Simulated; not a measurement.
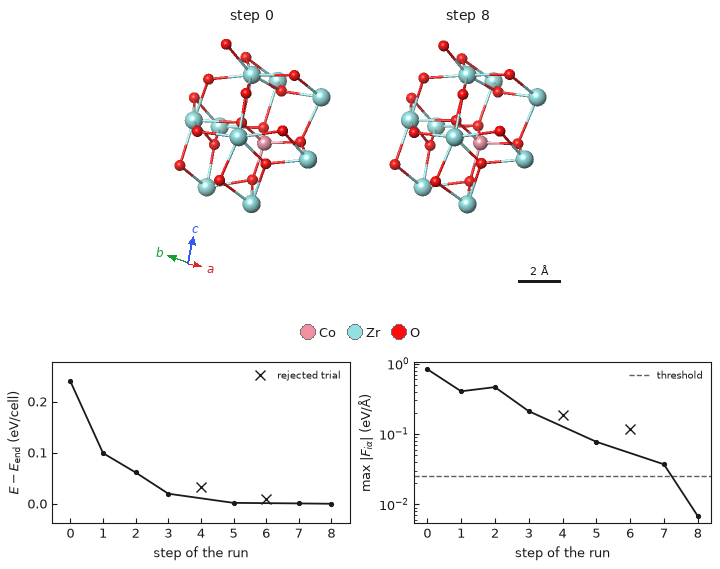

First and last geometry of a relaxation of a defect cell of composition Zr₇CoO₁₆ (cell charge −1), with the history of the run. A ball-and-stick model of the atoms within 4.2 Å of the atom that moves most (axes of the cell of the calculation), seen from a free direction.

Case: Co on a Zr site (a), charge -1, atoms relaxed at the host's cell.

The calculation used DFT PBE, scalar-relativistic, plane waves, PAW. (plane-wave cutoff 420 eV; k-point mesh 2 × 2 × 2; occupations gaussian; smearing width 0.01 eV; collinear spin; atoms relaxed in a fixed cell; force threshold 0.025 eV/Å; at most 45 steps)

Did the run converge, and what did it change?

It converged. Over 6 accepted moves (8 points after the start) the energy falls by 0.239 eV per cell of the calculation. Largest force component: 0.84 eV/Å at the start, 0.0068 eV/Å at the end. The line search rejected the trial steps at points 4, 6 of the run, counted from 0. An O atom moves most: 0.12 Å along [−1 1 1]. Largest moves by element: O 0.12 Å, Zr 0.03 Å, Co 0.02 Å. The cell stays as it was. Among the contacts that change: O–Zr 2.379 → 2.285 Å, Co–O 1.852 → 1.928 Å, O–Zr 2.068 → 2.139 Å, O–Zr 2.374 → 2.440 Å. Bond angles that change, for instance: O–Co–O 109.8° → 103.3°, Co–O–Zr 117.0° → 111.3°, Co–O–Zr 116.5° → 111.3°. Cost: 2 min on 4 threads of Arm Neoverse V2, with other jobs on the host, peak memory 1.3 GiB.

Limits of the set-up: the periodic images lie only 7.2 Å apart, so the values are limited by the cell's size; the cell is charged, on a uniform background, and energies carry no finite-size correction.
